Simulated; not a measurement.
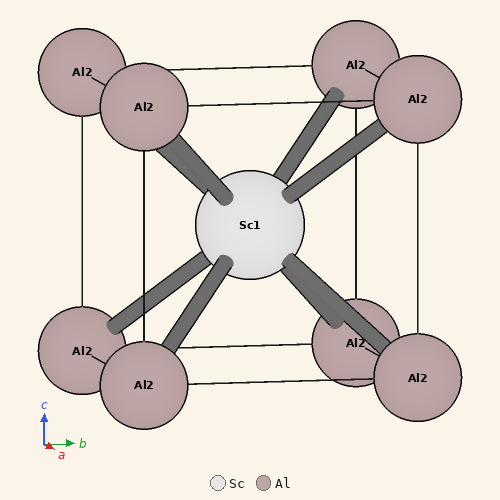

The system is ScAl (Pm-3m, No. 221; 2 atoms in the cell); the picture shows the reference structure. The cell is strained homogeneously, by one strain along x and y and another along z, with fractional coordinates fixed (x, y and z along the cube axes). First axis: strain along x and y. Second axis: strain along z. Grid: 5 × 5 points. Points are written as (first, second). Energies: meV/atom, counted from the lowest grid point. The reference cell is the one listed in the database, not relaxed at this level. All numbers below come from DFT r2SCAN, scalar-relativistic, plane waves, PAW. Settings: cutoff 500 eV, k-mesh 14×14×14, gaussian smearing 0.15 eV, no spin polarisation.

Its coordinates:

```xyz
2
Lattice="3.3703 0.0000 0.0000 0.0000 3.3703 0.0000 0.0000 0.0000 3.3703" Properties=species:S:1:pos:R:3 pbc="T T T"
Sc    1.6852    1.6852    1.6852
Al    0.0000    0.0000    0.0000
```

Range: strain along x and y from −3.0 to 3.0 %; strain along z from −3.0 to 3.0 %.

> What will the energy surface look like?

The lowest grid point is at (0.0 %, 0.0 %). It is the only kind of minimum in the scanned range. The highest grid point, (−3.0 %, −3.0 %), lies 42.9 meV/atom above the lowest.

| strain along z ↓, strain along x and y → | −3.0 | −1.5 | 0.0 | 1.5 | 3.0 |
| --- | --- | --- | --- | --- | --- |
| 3.0 | 8.0 | 1.6 | 4.9 | 16.7 | 36.2 |
| 1.5 | 12.4 | 1.9 | 1.3 | 9.5 | 25.7 |
| 0.0 | 19.6 | 4.7 | 0.0 | 4.5 | 17.3 |
| −1.5 | 29.6 | 10.2 | 1.3 | 2.0 | 11.3 |
| −3.0 | 42.9 | 18.8 | 5.6 | 2.4 | 8.1 |

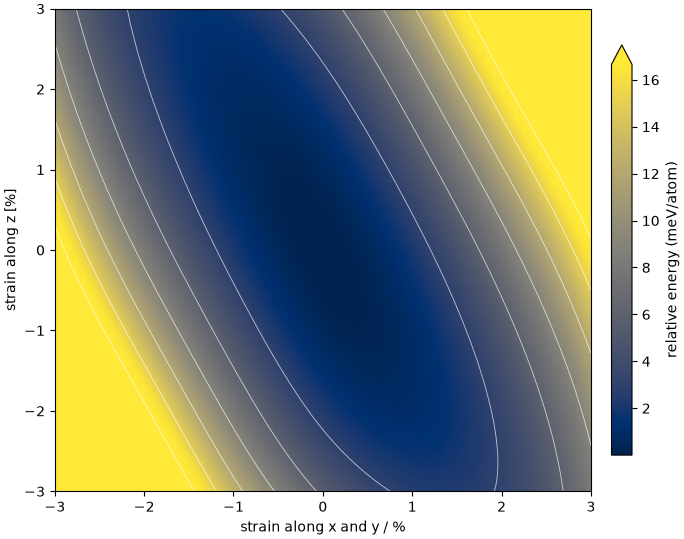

In the figure: a smooth colour map with a few white contour lines, one colour for all values above the top of the scale. Between grid points the surface is interpolated.
